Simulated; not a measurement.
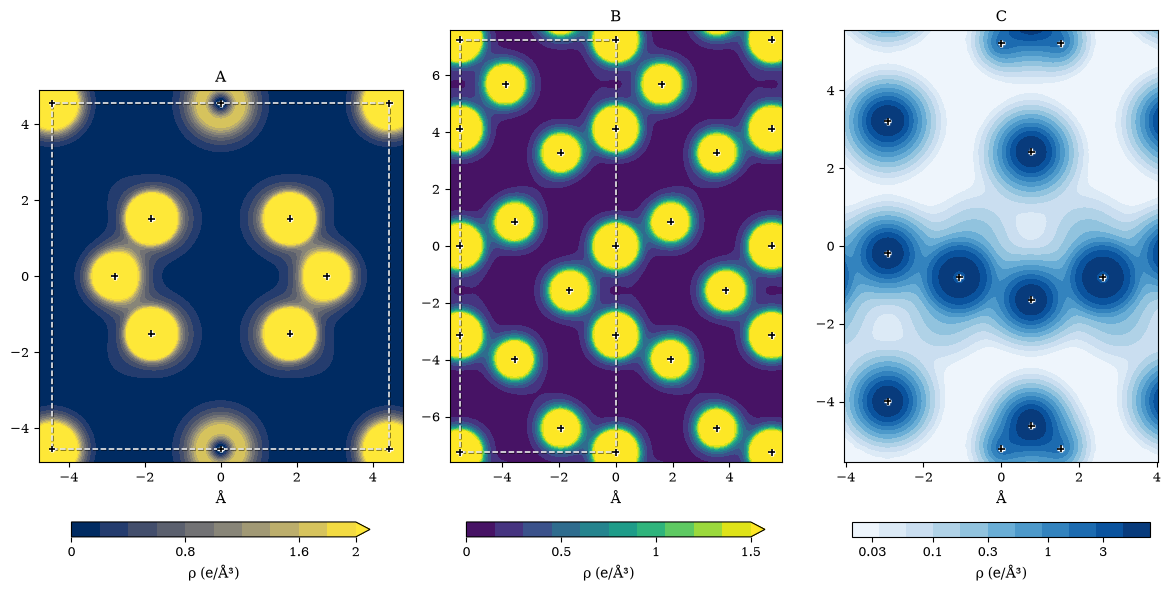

The valence pseudo-density of 3 systems, each on a plane through atoms (crosses mark nuclei in the plane).

The calculation used DFT, PBE, plane-wave PAW, default files, scalar-relativistic.

System 1: H2W2O7, the (11̄0) plane of the calculation cell. Space group Fdd2; a cell that goes back to a database of computed crystals (as listed there, or changed since), not necessarily the ambient phase; not relaxed (largest force 0.5 eV/Å); computed pressure about −5 GPa in this cell.

System 2: KAs4ClO6, the (110) plane of the conventional cell. Space group P6/mmm; not relaxed (largest force 1.3 eV/Å); computed pressure about 5 GPa in this cell.

```
K As Cl O
1.0
     5.25200    0.00000    0.00000
    -2.62600    4.54837    0.00000
     0.00000    0.00000    8.88000
K As Cl O
1 4 1 6
Cartesian
  0.0000 0.0000 4.4400
  0.0000 3.0323 1.8233
  2.6260 1.5161 1.8233
  0.0000 3.0323 7.0567
  2.6260 1.5161 7.0567
  0.0000 0.0000 0.0000
  2.6260 0.0000 2.7848
  1.3130 2.2742 2.7848
  -1.3130 2.2742 2.7848
  -1.3130 2.2742 6.0952
  1.3130 2.2742 6.0952
  2.6260 0.0000 6.0952
```

System 3: In2O3, the (010) plane of the conventional cell. Space group R-3c; computed pressure about 8 GPa in this cell.

```xyz
30
Lattice="5.4870 0.0000 0.0000 -2.7435 4.7519 0.0000 0.0000 0.0000 14.5100" Properties=species:S:1:pos:R:3 pbc="T T T"
In    2.7435    1.5839    2.7749
In    0.0000    3.1679    7.6117
In    0.0000    0.0000   12.4483
In    0.0000    3.1679    4.4801
In    0.0000    0.0000    9.3167
In    2.7435    1.5839   14.1533
In    0.0000    0.0000    2.0617
In    2.7435    1.5839    6.8983
In    0.0000    3.1679   11.7351
In    0.0000    3.1679    0.3567
In    0.0000    0.0000    5.1933
In    2.7435    1.5839   10.0299
O     4.3673    1.5839    1.2091
O     1.6237    3.1679    6.0459
O     1.6238    0.0000   10.8825
O     1.9316    2.9902    1.2091
O    -0.8119    4.5742    6.0459
O    -0.8119    1.4062   10.8825
O     1.9316    0.1777    1.2091
O    -0.8119    1.7617    6.0459
O     1.9316    3.3457   10.8825
O     3.8632    0.0000    3.6275
O     1.1198    1.5839    8.4641
O    -1.6238    3.1679   13.3009
O    -1.9316    3.3457    3.6275
O     3.5554    0.1777    8.4641
O     0.8119    1.7617   13.3009
O     0.8119    1.4062    3.6275
O     3.5554    2.9902    8.4641
O     0.8119    4.5742   13.3009
```

Which map belongs to which system?

Answer. Panel A is system 2, KAs4ClO6: the plane holds K, As, Cl and O. As–O (1.80 Å): the density is about 1.1 e/Å³ at the midpoint. Panel B is system 3, In2O3: the plane holds In and O. In–O (2.12 Å): the density is about 0.57 e/Å³ at the midpoint. Panel C is system 1, H2W2O7: the plane holds H, W and O. O–H (0.97 Å): ρ at the midpoint is about 3.7 e/Å³.

Timing: 3 timed runs behind this (inputs of 10 to 22 atoms) took 15 to 83 s of wall time each, on one thread of Arm Neoverse V1 or Arm Neoverse V2. Launch command of the longest: `dft run input.yaml --threads 1 --pin off --max-ram 2560MiB --backend cpu --events-out ev --progress --plain --runs-dir out`. The hosts were shared, so the times are rough. The program was a development build.
